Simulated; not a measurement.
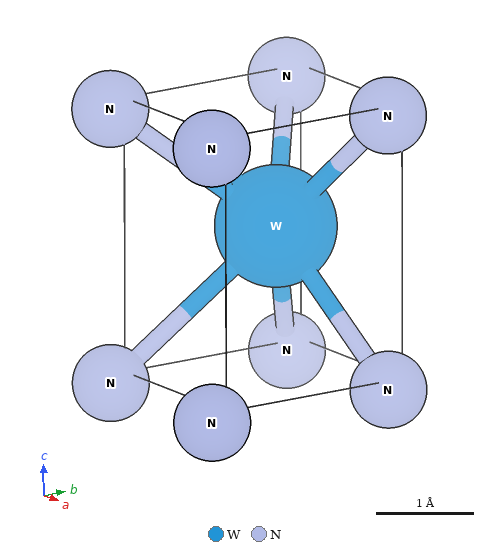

Ball-and-stick drawing of the structure, looking slightly off an axis. The parallelepiped is the unit cell.

The box has a = 2.90 Å, b = 2.92 Å, c = 2.86 Å, α = 89.95°, β = 90.29°, γ = 120.18°.

A stick is drawn for N–W up to 2.52 Å, W–W up to 2.98 Å (cut-off distances).

> What composition does the cell have?

WN. The cell holds 1 W, 1 N, counting shared atoms by their share.

> Is the bonded network molecular, chain-like, layered or three-dimensional?

The bonds build a three-dimensional framework.

> Which ideal structure underlies this cell?

It is a distorted form of a primitive hexagonal structure, space group P-6m2 (No. 187) within 0.45 Å: tungsten carbide (WC) type.

Starting structure: a structure as deposited in the Crystallography Open Database. The cell was then strained or its atoms displaced on purpose. It was run through an electronic-structure code as a DFT input.

At this level of theory the cell isn't at rest (compressed, at 4 GPa and force components up to 1.2 eV/Å), so its distances can differ from those at equilibrium, the more so the softer the solid.

The PBE single point behind this (2 atoms in its input) took 30 s of wall time on one thread (processor not recorded). Command: `dft run input.yaml --threads 1 --pin off --max-ram 1331MiB --backend cpu --events-out ev --progress --plain --runs-dir out`. The program was a development build.
